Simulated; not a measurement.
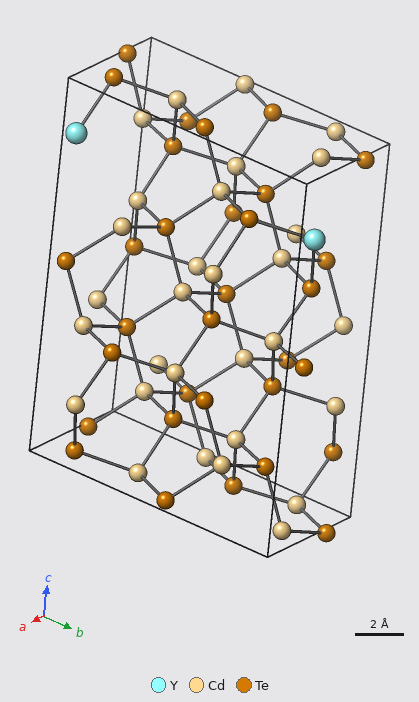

The structure (ball-and-stick view of the cell of the calculation, seen slightly off an axis). Near neighbours in the crystal (not all of them lie inside the picture): Y has 4 Te at 2.93 to 2.94 Å; Cd has 4 Te at 2.82 to 2.89 Å; Te has 3 Cd at 2.87 to 2.89 Å and 1 Y at 2.93 to 2.94 Å; Te has 4 Cd at 2.82 to 2.86 Å.

# Single-point calculation of YCd23Te24 (charge +1) (part 1 of 2)

- system: YCd23Te24 (defect cell, 48 atoms in the cell, total charge +1)
- method: DFT PBE, scalar-relativistic, plane waves, PAW, spin-polarised

The structure derives from a Materials Project entry.

The program's output:
```
Engine: dft, aarch64-unknown-linux-gnu
Pseudopotentials: kind: paw
Pseudopotential: Y, paw, valence charge 11, recommended cutoff 420 eV (normal), Y.paw
Pseudopotential: Cd, paw, valence charge 20, recommended cutoff 420 eV (normal), Cd.paw
Pseudopotential: Te, paw, valence charge 16, recommended cutoff 420 eV (normal), Te.paw
Functional definition: PBE
  parameter kappa = 0.804
  parameter beta = 0.06672455060314922
  exchange = pbe_x(kappa = kappa, mu = beta*pi^2/3)
  correlation = pbe_c(beta = beta)
Crystal: 48 atoms, lattice volume = 1696.052 Å³
Basis set: ecut = 420 eV, 33185 PW (Γ), exchange–correlation on 150×150×216 points (8 copies of the dense FFT grid, shifted against one another)
Bands: 513, of which v1, the nominal top of the filled ones, is band 427 counted from 1 (426 counted from 0)
Symmetry: 1 space group operations
Space group: P1 (ITA 1), of the structure as read, at distance tolerance 1.2e-4 Å
Magnetic group: BNS 1.1 (UNI 1), of the structure as read, at distance tolerance 1.2e-4 Å
k-points: 1
Non-local potential: Y, projectors of the file, l = 0: 3, l = 1: 2, l = 2: 2, l = 3: 1
Non-local potential: Cd, projectors of the file, l = 0: 3, l = 1: 2, l = 2: 2, l = 3: 1
Non-local potential: Te, projectors of the file, l = 0: 2, l = 1: 2, l = 2: 2, l = 3: 2
PAW form: soft (Blöchl's): semilocal exchange-correlation on the pseudo side does not see the compensation charge
PAW one-centre angular grid: Y, 590 points (default); XC on 64 Gauss nodes
PAW one-centre angular grid: Cd, 590 points (default); XC on 64 Gauss nodes
PAW one-centre angular grid: Te, 590 points (default); XC on 64 Gauss nodes
Initial density: superposition of atomic densities (chi_scale 0.1, normalization cell, long waves kept (reshape's long-wave potential 0.19 eV rms))
Starting moments: Σ|m| = 1 μB on 5 of 48 sites
Initial wavefunctions: pseudopotential atomic-orbital guess
Functional: x = pbe(κ = 0.804, μ = 0.2195149727645171), c = pbe(β = 0.06672455060314922)
SCF iter   1: F=—  HF=-361255.885012 eV  |F-HF|=—  |Δ(HF+E_count)|=         —  Δρ=1.22e-2 (↑1.17e-2 ↓1.22e-2)  dr2=2.90e1  dr2_m=1.60e-2  M=0.000 μB ∫|m|=0.106 μB  β_m=0.30  ethr=3.10e-3  ⟨swp⟩=6.0  Hψ=3641  notcnv=0  defer=33
Mixer restart at iter 1: flushing history
preconditioner: auto → Resta (q_TF=auto, 2.433 Å⁻¹)  ε∞=4.2  [insulator: Δε(μ)=1.051 eV  Ē_g=10.312 eV  σ=0.050 eV  W_gap=1.00  n_scr=420 (ndim 8)  ℏωp=18.5 eV  f_vac=0.158  D(μ)=0.00/eV (n_scr^D=0)  ε∞_Penn≈4.2]
spin=Collinear: Resta preconditioning applied to the charge; magnetization (m = ρ↑ − ρ↓) channel mixes plain (no charge-response kernel on spin).
SCF iter   2: F=—  HF=-361252.431379 eV  |F-HF|=—  |Δ(HF+E_count)|=    3.45e0  Δρ=8.47e-3 (↑8.08e-3 ↓8.47e-3)  dr2=1.09e1  dr2_m=8.13e-3  M=0.000 μB ∫|m|=0.076 μB  β_m=0.54  ethr=3.10e-3  ⟨swp⟩=2.0  Hψ=1192  notcnv=0  defer=158
SCF iter   3: F=—  HF=-361250.505260 eV  |F-HF|=—  |Δ(HF+E_count)|=    1.93e0  Δρ=2.66e-3 (↑2.59e-3 ↓2.66e-3)  dr2=6.09e-1  dr2_m=3.44e-4  M=0.000 μB ∫|m|=0.022 μB  β_m=0.70  ethr=1.28e-3  ⟨swp⟩=3.0  Hψ=1194  notcnv=0  defer=158
SCF iter   4: F=—  HF=-361250.496538 eV  |F-HF|=—  |Δ(HF+E_count)|=   8.72e-3  Δρ=6.31e-4 (↑6.31e-4 ↓6.30e-4)  dr2=4.31e-2  dr2_m=3.00e-6  M=0.000 μB ∫|m|=0.004 μB  β_m=0.84  ethr=7.13e-5  ⟨swp⟩=2.0  Hψ=1593  notcnv=0  defer=160
SCF iter   5: F=—  HF=-361250.536939 eV  |F-HF|=—  |Δ(HF+E_count)|=   4.04e-2  Δρ=1.97e-4 (↑1.96e-4 ↓1.97e-4)  dr2=4.71e-3  dr2_m=1.21e-7  M=0.000 μB ∫|m|=0.001 μB  β_m=0.92  ethr=5.05e-6  ⟨swp⟩=2.0  Hψ=1454  notcnv=0  defer=160
SCF iter   6: F=—  HF=-361250.543640 eV  |F-HF|=—  |Δ(HF+E_count)|=   6.70e-3  Δρ=8.03e-5 (↑8.03e-5 ↓8.03e-5)  dr2=7.85e-4  dr2_m=1.21e-9  M=0.000 μB ∫|m|=0.000 μB  β_m=0.96  ethr=5.51e-7  ⟨swp⟩=2.0  Hψ=1696  notcnv=0  defer=160
SCF iter   7: F=—  HF=-361250.545058 eV  |F-HF|=—  |Δ(HF+E_count)|=   1.42e-3  Δρ=3.86e-5 (↑3.86e-5 ↓3.86e-5)  dr2=1.66e-4  dr2_m=6.82e-10  M=0.000 μB ∫|m|=0.000 μB  β_m=0.98  ethr=9.20e-8  ⟨swp⟩=2.0  Hψ=1834  notcnv=0  defer=160
SCF iter   8: F=—  HF=-361250.545239 eV  |F-HF|=—  |Δ(HF+E_count)|=   1.81e-4  Δρ=2.23e-5 (↑2.23e-5 ↓2.23e-5)  dr2=3.15e-5  dr2_m=1.06e-10  M=0.000 μB ∫|m|=0.000 μB  β_m=0.93  ethr=1.95e-8  ⟨swp⟩=2.0  Hψ=1854  notcnv=0  defer=160
SCF iter   9: F=—  HF=-361250.545262 eV  |F-HF|=—  |Δ(HF+E_count)|=   2.31e-5  Δρ=5.77e-6 (↑5.75e-6 ↓5.77e-6)  dr2=3.29e-6  dr2_m=3.92e-11  M=0.000 μB ∫|m|=0.000 μB  β_m=0.89  ethr=3.68e-9  ⟨swp⟩=2.0  Hψ=1880  notcnv=0  defer=160
SCF iter  10: F=—  HF=-361250.545267 eV  |F-HF|=—  |Δ(HF+E_count)|=   4.36e-6  Δρ=1.95e-6 (↑1.95e-6 ↓1.94e-6)  dr2=4.84e-7  dr2_m=3.67e-12  M=0.000 μB ∫|m|=0.000 μB  β_m=0.95  ethr=3.85e-10  ⟨swp⟩=2.0  Hψ=1756  notcnv=0  defer=160
SCF iter  11: F=—  HF=-361250.545267 eV  |F-HF|=—  |Δ(HF+E_count)|=   6.36e-7  Δρ=8.93e-7 (↑8.92e-7 ↓8.93e-7)  dr2=7.22e-8  dr2_m=1.67e-12  M=0.000 μB ∫|m|=0.000 μB  β_m=0.96  ethr=5.67e-11  ⟨swp⟩=2.0  Hψ=1696  notcnv=0  defer=160
SCF iter  12: F=-361250.545267 eV  HF=-361250.545267 eV  |F-HF|=1.11e-9  |Δ(HF+E_count)|=   7.68e-8  Δρ=4.26e-7 (↑4.25e-7 ↓4.26e-7)  dr2=1.53e-8  dr2_m=7.49e-14  M=0.000 μB ∫|m|=0.000 μB  ethr=8.45e-12  ⟨swp⟩=11.0  Hψ=5905  notcnv=0
SCF 1 converged in 12 iterations: F = -361250.545267 eV  dr2 = 1.53e-8
  greatest PAW one-centre occupation: 1.000 electrons in one spin orbital (limit 2), on the Cd atom at site 4 (counted from 0), in its partial waves of l = 0
```

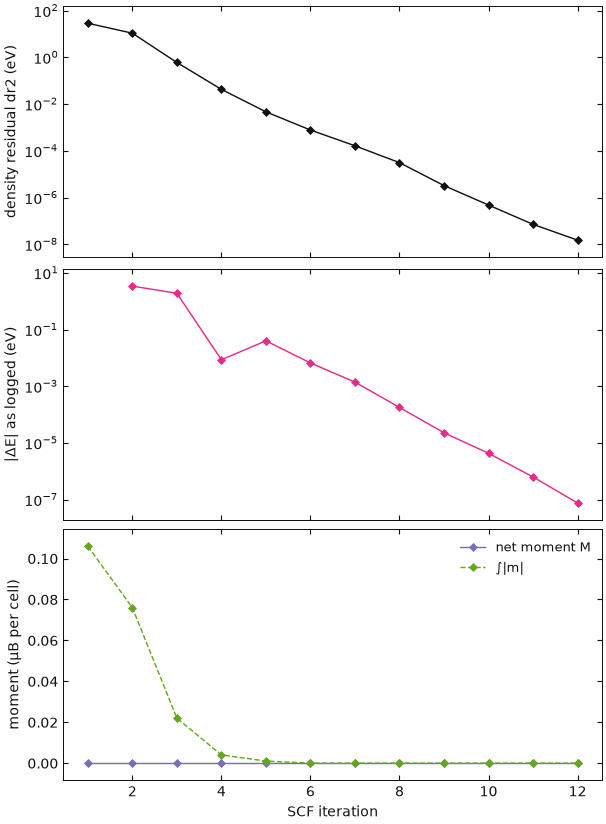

Convergence of the self-consistent field: density residual dr2, size of the energy change and magnetic moment against the SCF iteration. The residual falls at every step. The net moment stays at 0.0 μB per cell, and ∫|m| falls to zero.

```
iteration 12: the least curvature of the free energy that was read at this close is 0.792 (0.792 in the run's own bands): not negative
WARN: the starting moments were not kept: the SCF closed with an absolute magnetisation of 6.7e-7 μB, where they sum to 1 μB in size (5 sites). That is at most 0.1 of that sum. Measured as dr2_m measures the in/out step, that magnetisation stands 3.3e-15 eV from none, at or under the dr2_threshold of 1.0e-7 eV: it is no larger than a step whose dr2_m would equal this threshold. The system may hold no moment; this SCF shows only that its start led to no more than that. To try another start: raise the starting moments (crystal.atoms[].spin, magnetization.per_species, magnetization.initial_magnetization, or on a non-collinear deck that types none of these the spinor_matrix: blocks that start its atoms; where the total moment is fixed, keep their sum and leave initial_magnetization as it is; typed ones take the place of any that the run laid by itself, positive ones on a crystal's lanthanoids without a Hubbard term where scf.initial_density.shell_occupations: [] is typed) or, if the notice of its spin-set hold's release reads "site moments contracting" or "site moments show no strong build", lengthen the hold (scf.mixing.spin_hold: { on: { confirm: 4 } }). Each may lead to a state that holds a moment. A second SCF, from the converged charge density, with the starting moments and any scf.initial_density.shell_occupations laid on it anew, would have followed, and was not run: the deck does not ask for one (magnetization.retry_lost_moments is false, the default). To let it run, set magnetization.retry_lost_moments: true and run the deck again, where that key's refused combinations let it; where memory then withholds it, that run's warning says so.
SCF converged after 12 iterations
Magnetization: 0.0000 μB (427.0000 up, 427.0000 down)
Absolute magnetization: 0.0000 μB (∫|ρ↑−ρ↓|, with the PAW one-centre terms)
Spin contamination: 0.0000 ħ² per cell (⟨S²⟩ above its minimum at these occupations)
Per-site moments (μB) at R_I (Å): [(-2.4675548416830148e-8, 1.2096833748542355), (-2.553244660049693e-10, 1.1692136697409063), (-3.942564335993776e-9, 1.1634529916924314), (-4.149010852421813e-9, 1.1623544377357928), (-8.548451031615141e-10, 1.1644208703165309), (-3.183143883911832e-9, 1.1619069037508054), (1.1366781167032043e-10, 1.1649789807175934), (2.3858610255800264e-11, 1.165170723987922), (-1.2216708658771324e-9, 1.1646730475359213), (-3.830760035947711e-9, 1.1617928142362723), (-3.862878278451178e-9, 1.16218571285402), (-3.8845998906665005e-9, 1.1629153513357453), (-3.0487550987811624e-9, 1.165688446988293), (-3.3110085445177233e-9, 1.1643693107559436), (-3.6119209871025598e-9, 1.1632873303077038), (-3.9282751345730035e-9, 1.1626559333143043), (-7.480226306322296e-11, 1.16474395194288), (2.3275046441087913e-10, 1.1658423341678368), (-2.048486187081135e-10, 1.1639737293235488), (-4.3478026818101826e-11, 1.1640795928453846), (-8.81284626067828e-10, 1.1646861232313457), (3.510255921933977e-11, 1.165842030726839), (-3.3524137248966276e-9, 1.1625186146157926), (-3.930316893111839e-9, 1.1632880187607848), (3.296725775247501e-8, 1.1854122922355899), (-3.9419343871611945e-9, 1.1643693107559436), (7.148239887598845e-10, 1.1632873303077038), (1.1371702901924663e-9, 1.1626559333143043), (9.107665873364339e-10, 1.1635624617965887), (-3.772549213482764e-9, 1.1657964681665063), (-9.01821776815093e-10, 1.1639737293235488), (-7.56095163216093e-10, 1.1640795928453846), (6.025203148417319e-10, 1.1632712995342018), (-2.5460882255779715e-9, 1.1656992404834414), (-1.276731172708945e-9, 1.1625186146157926), (3.031083745592876e-10, 1.1632880187607848), (-3.367077354709785e-9, 1.1683510092318299), (2.903899683069576e-8, 1.1873343359851771), (1.7287233317912608e-9, 1.1623544377357928), (3.5063156917350106e-8, 1.183760264038481), (-2.241162820535154e-9, 1.1619069037508054), (2.52642663021163e-11, 1.1634529916924314), (-1.097592709485297e-9, 1.1640583403137013), (-7.067655639997255e-10, 1.1640331300257922), (-9.474911677191548e-11, 1.1617928142362723), (1.552011036938016e-9, 1.1629153513357453), (3.508804026224884e-8, 1.1847740273678584), (2.6642707638549954e-9, 1.16218571285402)]
Free energy (F): -361250.545267 eV
Harris-Foulkes:  -361250.545267 eV  (|F-HF|=1.11e-9)
Internal energy: -361250.545267 eV  (E = F + TS)
E sigma→0 (E₀):  -361250.545267 eV
Fermi energy:    7.344535 eV
--- Per-component energies (eV) ---
  E_band       = -18920.492437
  E_kinetic    = 16233.772040
  E_local      = -129995.323393  (includes V_loc(G=0)·N_el)
  E_nonlocal   = -6623.908474
  E_hartree    = 65428.962110
  E_xc         = -7206.903363
  E_vxc        = -7776.999423  (∫ρ·V_xc dr)
  E_paw        = -208648.245257  (= ΣΔE_a)
  E_vpaw       = -21615.935288  (= ΣTr[D̂ρ^β])
  E_aug_tail   = -0.004077  (compensation charges beyond the density's cutoff)
  E_ewald      = -90438.894854
  E_smearing   = -0.000000  (= −TS)
  E_closure    = 0.000000  (closes the sum)
  E_deformation_potential = 12.245760  (in the stress; not in F)
  Σ components = -361250.545267   (vs F -361250.545267, Δ=0.00e0)
--- Forces (eV/Å), atoms counted from 1 ---
  atom   1  Y      0.01679655     0.00417675     0.01684539
  atom   2  Cd    -0.00221708     0.00167237    -0.02213809
  atom   3  Cd     0.01394803     0.00677338    -0.02149798
  atom   4  Cd     0.00443092    -0.01510548    -0.01824965
  atom   5  Cd    -0.00043579    -0.00207644    -0.01708772
  atom   6  Cd    -0.00385918     0.00680677    -0.01947026
  atom   7  Cd     0.00556748    -0.00158218    -0.01284092
  atom   8  Cd     0.00497924    -0.00415947    -0.01462429
  atom   9  Cd     0.00300315     0.00063463    -0.01636407
  atom  10  Cd    -0.00672289     0.00253402    -0.01984115
  atom  11  Cd     0.01468295     0.00506631    -0.01816256
  atom  12  Cd     0.00847083    -0.01658158    -0.02211300
  atom  13  Cd    -0.00680967     0.00384803    -0.00541527
  atom  14  Cd     0.00517077    -0.00380885     0.01619130
  atom  15  Cd    -0.00335717    -0.01171968     0.00415547
  atom  16  Cd     0.00207031     0.01497886     0.01173522
  atom  17  Cd    -0.00701577     0.00253193    -0.01044246
  atom  18  Cd    -0.00043361     0.00398319     0.00967294
  atom  19  Cd    -0.00933170    -0.00342404     0.00392147
  atom  20  Cd    -0.00258484     0.01055621     0.00235696
  atom  21  Cd    -0.00502553     0.00443415    -0.00968183
  atom  22  Cd    -0.00415564    -0.00180104     0.00932049
  atom  23  Cd    -0.01168888    -0.00803026     0.01765580
  atom  24  Cd     0.00767832     0.00849088     0.00505465
  atom  25  Te    -0.00072282     0.00237119    -0.00151591
  atom  26  Te    -0.00044473     0.00128437     0.01382525
  atom  27  Te     0.00203939     0.00022930     0.00353770
  atom  28  Te    -0.00532354    -0.01011990     0.00420986
  atom  29  Te    -0.00075250    -0.00580178     0.01252880
  atom  30  Te    -0.00527642    -0.00638650    -0.00303727
  atom  31  Te     0.00311439    -0.00267462     0.00450188
  atom  32  Te     0.00595409    -0.00150245     0.00606560
  atom  33  Te     0.00414297     0.00113667     0.00814131
  atom  34  Te     0.00283601     0.00806402    -0.00164126
  atom  35  Te     0.00606509     0.01139638     0.00361924
  atom  36  Te     0.00094896    -0.00086096     0.00504692
  atom  37  Te     0.00348314    -0.00237371     0.01379397
  atom  38  Te     0.00392588    -0.00104007    -0.00270478
  atom  39  Te    -0.00302278    -0.00708063     0.01372937
  atom  40  Te    -0.00336412     0.00398531    -0.00248059
  atom  41  Te    -0.00725669     0.00136458     0.01652443
  atom  42  Te    -0.00006269    -0.00611760     0.00251051
  atom  43  Te    -0.00537720    -0.00443591     0.00749105
  atom  44  Te    -0.00130788     0.00281869     0.00713216
  atom  45  Te    -0.00232723     0.00654863     0.01601850
  atom  46  Te     0.00167576     0.00422084     0.00238535
  atom  47  Te    -0.02380335    -0.00834042    -0.01063238
  atom  48  Te     0.00169369     0.00511732     0.01192812
  max |Σ_I F_I| component: 4.17e-5 eV/Å
--- Band table (eV) ---
```

The run behind this (48 atoms in its input) needed 2.8 min on 8 threads of Arm Neoverse N1, with a peak memory of 4.4 GiB. Command: `dft run input.yaml --threads 8 --pin off --max-ram 16384MiB --backend cpu --events-out ev --progress --plain --runs-dir out`. The host was shared with other jobs. The program was a development build.
